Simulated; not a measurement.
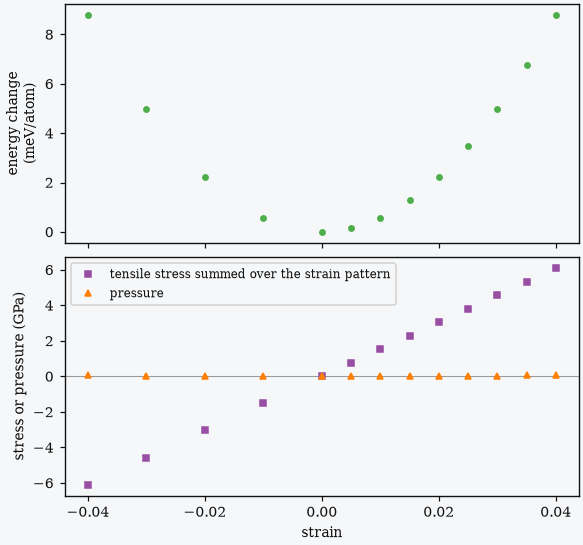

Caption: Energy change, tensile stress summed over the strain pattern and pressure against strain for ZrO₂, space group P4_2/nmc (No. 137).

The points at strain −0.03, −0.01, 0.02 and 0.04 follow from computed ones by symmetry.

The energy change is 8.78 meV/atom at strain −0.040 and 8.78 meV/atom at 0.040; the lowest computed point is at strain 0.000 (0.00 meV/atom). The tensile stress summed over the strain pattern rises from −6.1 GPa at strain −0.040 to 6.1 GPa at 0.040, and changes sign near 0.000. The pressure goes from 0.071 GPa at strain −0.040 to 0.071 GPa at 0.040, not monotonically, with a low of 0.008 GPa at 0.000. The slope of stress against strain at the start, which at zero pressure is the clamped-ion constant C66, is 152 GPa.

Method: homogeneous strain of a crystal along one Voigt pattern with engineering shear, fractional coordinates fixed, by plane-wave density functional theory with PAW datasets, free energies less that of the undisturbed cell, pressure positive in compression; scalar-relativistic. Level: PBE, no spin polarisation.

- wave cutoff: 420 eV
- k mesh: 6×6×4
- occupations: Gaussian
- smearing width: 0.05 eV
- k shift: (0, 0, 0) (mesh steps)
- start: relaxed
- strain pattern: (0, 0, 0, 0, 0, 1) (xx yy zz yz xz xy with engineering shear)

The given structure:
```yaml
crystal:
  lattice:
    - [3.62107, 0.00000, 0.00000]
    - [0.00000, 3.62107, 0.00000]
    - [0.00000, 0.00000, 5.28246]
  atoms:
    - { symbol: Zr, position: [0.00000, 0.00000, 0.00000] }
    - { symbol: Zr, position: [0.50000, 0.50000, 0.50000] }
    - { symbol: O, position: [0.00000, 0.50000, 0.19279] }
    - { symbol: O, position: [0.00000, 0.50000, 0.69279] }
    - { symbol: O, position: [0.50000, 0.00000, 0.30721] }
    - { symbol: O, position: [0.50000, 0.00000, 0.80721] }
```

Timing: 9 of the runs behind this (PBE single point; inputs of 6 atoms) took 1.1 to 4.1 s of wall time each (median 4.1 s), on 1 to 2 threads of Arm Neoverse V1 or Intel Xeon Platinum 8488C (Sapphire Rapids). Launch command of the longest: `dft run input.yaml --threads 1 --pin off --max-ram 2560MiB --backend cpu --events-out ev --progress --plain --runs-dir out`. The hosts were shared with other jobs. The program was a development build.
